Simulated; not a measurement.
Input of the run:

```yaml
crystal:
  lattice:
    - [4.6332671542, 0.0, 0.0]
    - [-2.3166335771, 4.012527058, 0.0]
    - [0.0, 0.0, 7.60243218]
  atoms:
    - { symbol: Te, position: [0.6666666667, 0.3333333333, 0.87463544] }
    - { symbol: Te, position: [0.3333333333, 0.6666666667, 0.37463544] }
    - { symbol: Cd, position: [0.6666666667, 0.3333333333, 0.50036456] }
    - { symbol: Cd, position: [0.3333333333, 0.6666666667, 0.00036456] }
kpoints:
  mp_grid: { grid: [7, 7, 4] }
  band_path:
    path:
      - [0.0, 0.0, 0.0]
      - [0.5, 0.0, 0.0]
      - [0.3333333333, 0.3333333333, 0.0]
      - [0.0, 0.0, 0.0]
      - [0.0, 0.0, 0.5]
      - [0.5, 0.0, 0.5]
      - [0.3333333333, 0.3333333333, 0.5]
      - [0.0, 0.0, 0.5]
    npoints: 6
scf:
  occupations: { method: fermi_dirac, width: 0.05 }
hamiltonian:
  xc: pbe
  pseudopotentials: { kind: all_electron, lapw: { basis_error: 0.002 } }
output:
  forces: true
  stress: true
  eigenvalues: true
```

System: wurtzite CdTe, space group P6_3mc, 4 atoms in the cell.

Level of theory: PBE, all-electron LAPW, no spin polarisation, no spin-orbit coupling, 7×7×4 k mesh, Fermi-Dirac smearing of 0.05 eV.

What does the calculation give for the electronic structure? The path is Γ–M–K–Γ–A–L–H–A.

The material is gapped. The gap along this path is 0.69 eV and direct: both edges lie at Γ. Two bands meet at the valence-band top at Γ: it is doubly degenerate (spin aside). The next level lies only 0.07 eV lower. The top valence band spans 1.7 eV and the lowest conduction band 2.9 eV. The direct gaps are 3.21 eV at M, 3.55 eV at L and 3.97 eV at H.

Spin-orbit coupling is left out, which matters for Te. LDA, GGA and most meta-GGA functionals understate gaps. The usual form of CdTe is zincblende.

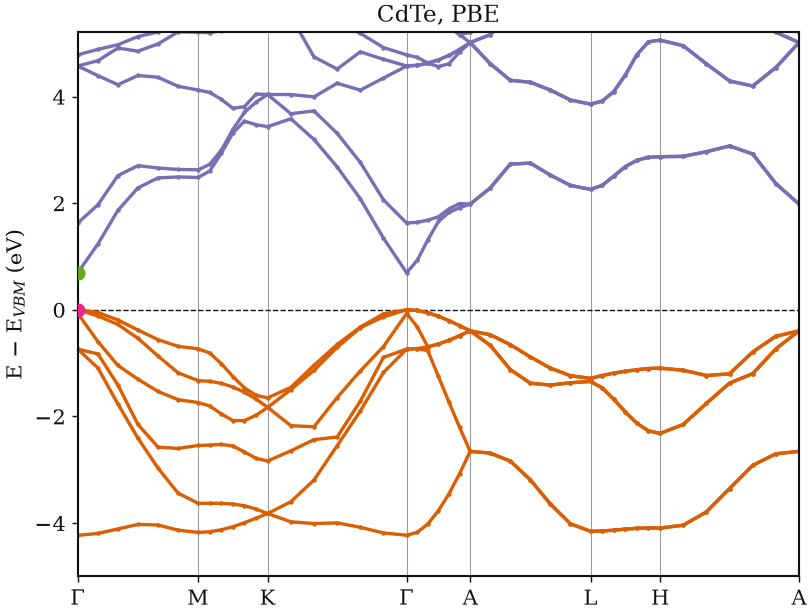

Band structure. Energies are counted from the top of the valence band. The path runs straight from each named point to the next. The path has few k points, so lines between them are rough.

The PBE band structure behind this (4 atoms in its input) took 50 s of wall time on 2 threads of Arm Neoverse V1, with a peak memory of 0.48 GiB. Launch command: `dft run input.yaml --threads 2 --pin off --max-ram 6144MiB --backend cpu --events-out ev --progress --plain --runs-dir out`. The host was shared with other jobs. The program was a development build.
